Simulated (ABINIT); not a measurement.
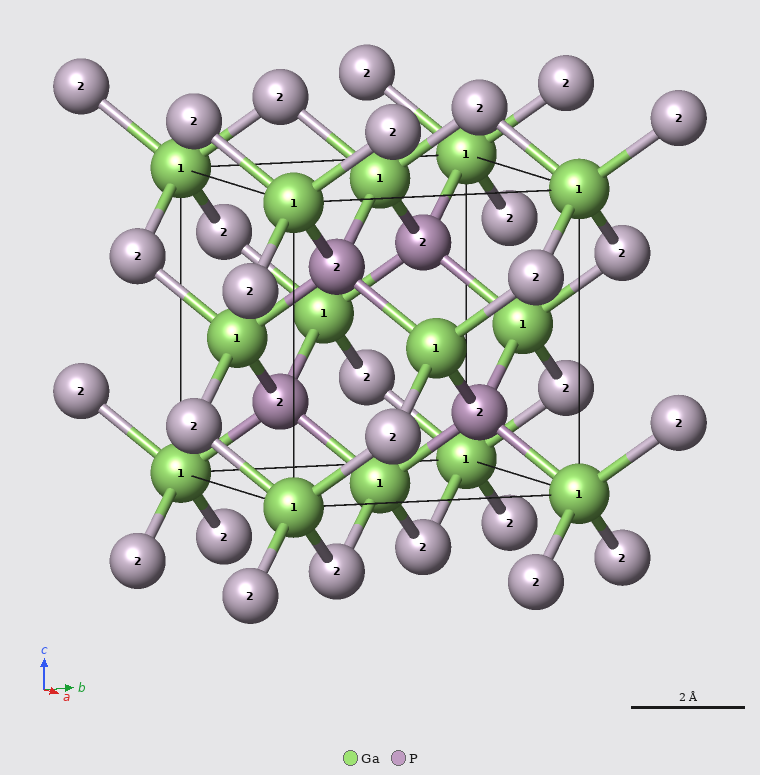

Fig. 1: The structure as given in the input (ball-and-stick view of the cell 4 times as large as that of the calculation, set on its symmetry axes, seen slightly off an axis; neighbours outside the cell are drawn fainter; atoms are numbered from 1 in the order of the input). An atom can appear more than once, as a periodic image.

## Geometry relaxation of GaP (part 1 of 2)

System: GaP (F-43m, 2 atoms in the cell).
Method: Kohn-Sham DFT of a periodic cell, PBE, JTH PAW PBE v2.0 (ABINIT 10.8.3).

The structure derives from an entry of the Crystallography Open Database. The run did not end well.

### The program's output
```
.Version 10.8.3 of ABINIT
 Symmetries : space group F-4 3 m (#216); Bravais cF (face-center cubic)
================================================================================
 Values of the parameters that define the memory need of the present run
     intxc =       0    ionmov =      22      iscf =      17    lmnmax =      18
     lnmax =       6     mgfft =      32  mpssoang =       3    mqgrid =    3001
     natom =       2  nloc_mem =       2    nspden =       1   nspinor =       1
    nsppol =       1      nsym =      24    n1xccc =       1    ntypat =       2
    occopt =       3   xclevel =       2
       mpw =        1480          nfft =       32768          nkpt =          29
 PAW method is used; the additional fine FFT grid is defined by:
   mgfftf=        48    nfftf =    110592
================================================================================
================================================================================

--------------------------------------------------------------------------------
------------- Echo of variables that govern the present computation ------------
--------------------------------------------------------------------------------
 -outvars: echo values of preprocessed input variables --------
            acell      1.0000000000E+00  1.0000000000E+00  1.0000000000E+00 Bohr
              amu      6.97230000E+01  3.09737620E+01
          chkprim           0
      chksymtnons           0
          dilatmx      1.08000000E+00
             ecut      2.00000000E+01 Hartree
           ecutsm      5.00000000E-01 Hartree
           ionmov          22
              ixc          11
         kptrlatt        8    0    0      0    8    0      0    0    8
          kptrlen      5.82653286E+01
            natom           2
            nband          13
            ngfft          32      32      32
          ngfftdg          48      48      48
             nkpt          29
            nstep         100
             nsym          24
            ntime          60
           ntypat           2
           occopt           3
          optcell           2
        pawecutdg      4.00000000E+01 Hartree
         pawxcdev           0
           prtden           0
        prtebands           0
           prteig           0
            prtwf           0
            rprim      0.0000000000E+00  5.1499761211E+00  5.1499761211E+00
                       5.1499761211E+00  0.0000000000E+00  5.1499761211E+00
                       5.1499761211E+00  5.1499761211E+00  0.0000000000E+00
          spgroup         216
        strtarget     -3.39893100E-04 -3.39893100E-04 -3.39893100E-04
                       0.00000000E+00  0.00000000E+00  0.00000000E+00
           tolmxf      1.00000000E-04
           tolsym      1.00000000E-06
           tolvrs      1.00000000E-09
           tsmear      1.83746611E-03 Hartree
            typat      1  2
           useylm           1
           xangst      0.0000000000E+00  0.0000000000E+00  0.0000000000E+00
                       4.0878749972E+00  4.0878749972E+00  4.0878749972E+00
            xcart      0.0000000000E+00  0.0000000000E+00  0.0000000000E+00
                       7.7249641816E+00  7.7249641816E+00  7.7249641816E+00
             xred      0.0000000000E+00  0.0000000000E+00  0.0000000000E+00
                       7.5000000000E-01  7.5000000000E-01  7.5000000000E-01
            znucl       31.00000   15.00000

================================================================================

 chkinp: Checking input parameters for consistency.

================================================================================
== DATASET  1 ==================================================================

--- !DatasetInfo
iteration_state: {dtset: 1, }
dimensions: {natom: 2, nkpt: 29, mband: 13, nsppol: 1, nspinor: 1, nspden: 1, mpw: 1480, }
cutoff_energies: {ecut:  20.0, pawecutdg:  40.0, }
electrons: {nelect:   1.80000000E+01, charge:   0.00000000E+00, occopt:   3.00000000E+00, tsmear:   1.83746611E-03, }
meta: {optdriver: 0, ionmov: 22, optcell: 2, iscf: 17, paral_kgb: 0, }
...

 Exchange-correlation functional for the present dataset will be:
  GGA: Perdew-Burke-Ernzerhof functional - ixc=11
  J.P.Perdew, K.Burke, M.Ernzerhof, PRL 77, 3865 (1996)

 Real(R)+Recip(G) space primitive vectors, cartesian coordinates (Bohr,Bohr^-1):
 R(1)=  0.0000000  5.1499761  5.1499761  G(1)= -0.0970878  0.0970878  0.0970878
 R(2)=  5.1499761  0.0000000  5.1499761  G(2)=  0.0970878 -0.0970878  0.0970878
 R(3)=  5.1499761  5.1499761  0.0000000  G(3)=  0.0970878  0.0970878 -0.0970878
 Unit cell volume ucvol=  2.7317795E+02 bohr^3
 Angles (23,13,12)=  6.00000000E+01  6.00000000E+01  6.00000000E+01 degrees

 Coarse grid specifications (used for wave-functions):

 getcut: wavevector=  0.0000  0.0000  0.0000  ngfft=  32  32  32
         ecut(hartree)=     23.328   => boxcut(ratio)=   2.02081

 Fine grid specifications (used for densities):

 getcut: wavevector=  0.0000  0.0000  0.0000  ngfft=  48  48  48
         ecut(hartree)=     46.656   => boxcut(ratio)=   2.14339

--- Pseudopotential description ------------------------------------------------
- pspini: atom type   1  psp file is ./Ga.GGA_PBE-JTH.xml
 Pseudopotential format is: paw10
 basis_size (lnmax)=  6 (lmn_size= 18), orbitals=   0   0   1   1   2   2
 Spheres core radius: rc_sph= 2.10359248
 Shapefunction is BESSEL type: shapef(r,l)=aa(1,l)*jl(q(1,l)*r)+aa(2,l)*jl(q(2,l)*r)
 Radius for shape functions =  1.80829011
 Compensation charge density is not taken into account in XC energy/potential

- pspini: atom type   2  psp file is ./P.GGA_PBE-JTH.xml
 Pseudopotential format is: paw10
 basis_size (lnmax)=  4 (lmn_size=  8), orbitals=   0   0   1   1
 Spheres core radius: rc_sph= 1.60765221
 Shapefunction is SIN type: shapef(r)=[sin(pi*r/rshp)/(pi*r/rshp)]**2
 Radius for shape functions =  1.60765221
 Compensation charge density is not taken into account in XC energy/potential

   4.33120550E+02                                ecore*ucvol(ha*bohr**3)
--------------------------------------------------------------------------------

================================================================================

=== [ionmov=22] Limited-memory Broyden-Fletcher-Goldfarb-Shanno method
================================================================================

--- Iteration: ( 1/60) Internal Cycle: (1/1)
--------------------------------------------------------------------------------

---SELF-CONSISTENT-FIELD CONVERGENCE--------------------------------------------

--- !BeginCycle
iteration_state: {dtset: 1, itime: 1, icycle: 1, }
solver: {iscf: 17, nstep: 100, nline: 4, wfoptalg: 10, }
tolerances: {tolvrs: 1.00E-09, }
...

     iter   Etot(hartree)      deltaE(h)  residm     nres2
 ETOT  1  -85.716871764093    -8.572E+01 2.594E-01 4.805E+00
 ETOT  2  -85.774727159220    -5.786E-02 6.573E-03 5.551E-01
 ETOT  3  -85.774470095699     2.571E-04 1.173E-03 5.858E-02
 ETOT  4  -85.774535303054    -6.521E-05 8.742E-04 7.821E-03
 ETOT  5  -85.774548789467    -1.349E-05 1.534E-04 1.622E-03
 ETOT  6  -85.774571435475    -2.265E-05 1.076E-04 3.919E-05
 ETOT  7  -85.774571566599    -1.311E-07 1.600E-05 4.433E-06
 ETOT  8  -85.774571644475    -7.788E-08 1.104E-05 1.794E-07
 ETOT  9  -85.774571646181    -1.706E-09 1.594E-06 1.518E-08
 ETOT 10  -85.774571646277    -9.531E-11 1.136E-06 1.597E-09
 ETOT 11  -85.774571646296    -1.891E-11 1.617E-07 2.177E-10

 At SCF step   11       nres2   =  2.18E-10 < tolvrs=  1.00E-09 =>converged.

 Cartesian components of stress tensor (hartree/bohr^3)
  sigma(1 1)= -8.81034755E-05  sigma(3 2)=  0.00000000E+00
  sigma(2 2)= -8.81034755E-05  sigma(3 1)=  0.00000000E+00
  sigma(3 3)= -8.81034755E-05  sigma(2 1)=  0.00000000E+00

--- !ResultsGS
iteration_state: {dtset: 1, itime: 1, icycle: 1, }
comment   : Summary of ground state results
lattice_vectors:
- [  0.0000000,   5.1499761,   5.1499761, ]
- [  5.1499761,   0.0000000,   5.1499761, ]
- [  5.1499761,   5.1499761,   0.0000000, ]
lattice_lengths: [   7.28317,    7.28317,    7.28317, ]
lattice_angles: [ 60.000,  60.000,  60.000, ] # degrees, (23, 13, 12)
lattice_volume:   2.7317795E+02
convergence: {deltae: -1.891E-11, res2:  2.177E-10, residm:  1.617E-07, diffor: null, }
etotal    :  -8.57745716E+01
entropy   :   0.00000000E+00
fermie    :   2.17711711E-01
cartesian_stress_tensor: # hartree/bohr^3
- [ -8.81034755E-05,   0.00000000E+00,   0.00000000E+00, ]
- [  0.00000000E+00,  -8.81034755E-05,   0.00000000E+00, ]
- [  0.00000000E+00,   0.00000000E+00,  -8.81034755E-05, ]
pressure_GPa:   2.5921E+00
xred      :
- [  0.0000E+00,   0.0000E+00,   0.0000E+00, Ga]
- [  7.5000E-01,   7.5000E-01,   7.5000E-01,  P]
cartesian_forces: # hartree/bohr
- [ -0.00000000E+00,  -0.00000000E+00,  -0.00000000E+00, ]
- [ -0.00000000E+00,  -0.00000000E+00,  -0.00000000E+00, ]
force_length_stats: {min:   0.00000000E+00, max:   0.00000000E+00, mean:   0.00000000E+00, }
...

 Integrated electronic density in atomic spheres:
 ------------------------------------------------
 Atom  Sphere_radius  Integrated_density
    1        2.10359         11.07738341
    2        1.60765          1.57376184

---OUTPUT-----------------------------------------------------------------------

 Cartesian coordinates (xcart) [bohr]
  0.00000000000000E+00  0.00000000000000E+00  0.00000000000000E+00
  7.72496418165000E+00  7.72496418165000E+00  7.72496418165000E+00
 Reduced coordinates (xred)
  0.00000000000000E+00  0.00000000000000E+00  0.00000000000000E+00
  7.50000000000000E-01  7.50000000000000E-01  7.50000000000000E-01
 Cartesian forces (fcart) [Ha/bohr]; max,rms= 0.00000E+00 0.00000E+00 (free atoms)
 -0.00000000000000E+00 -0.00000000000000E+00 -0.00000000000000E+00
 -0.00000000000000E+00 -0.00000000000000E+00 -0.00000000000000E+00
 Gradient of E wrt nuclear positions in reduced coordinates (gred)
  0.00000000000000E+00  0.00000000000000E+00  0.00000000000000E+00
  0.00000000000000E+00  0.00000000000000E+00  0.00000000000000E+00
 Scale of Primitive Cell (acell) [bohr]
  1.00000000000000E+00  1.00000000000000E+00  1.00000000000000E+00
 Real space primitive translations (rprimd) [bohr]
  0.00000000000000E+00  5.14997612110000E+00  5.14997612110000E+00
  5.14997612110000E+00  0.00000000000000E+00  5.14997612110000E+00
  5.14997612110000E+00  5.14997612110000E+00  0.00000000000000E+00
 Unitary Cell Volume (ucvol) [Bohr^3]=  2.73177950048868E+02
 Angles (23,13,12)= [degrees]
  6.00000000000000E+01  6.00000000000000E+01  6.00000000000000E+01
 Lengths [Bohr]
  7.28316607635720E+00  7.28316607635720E+00  7.28316607635720E+00
 Stress tensor in cartesian coordinates (strten) [Ha/bohr^3]
 -8.81034754718693E-05  0.00000000000000E+00  0.00000000000000E+00
  0.00000000000000E+00 -8.81034754718710E-05  0.00000000000000E+00
  0.00000000000000E+00  0.00000000000000E+00 -8.81034754718702E-05
 Total energy (etotal) [Ha]= -8.57745716462955E+01
```

The command was `abinit run.abi > log 2>&1`.
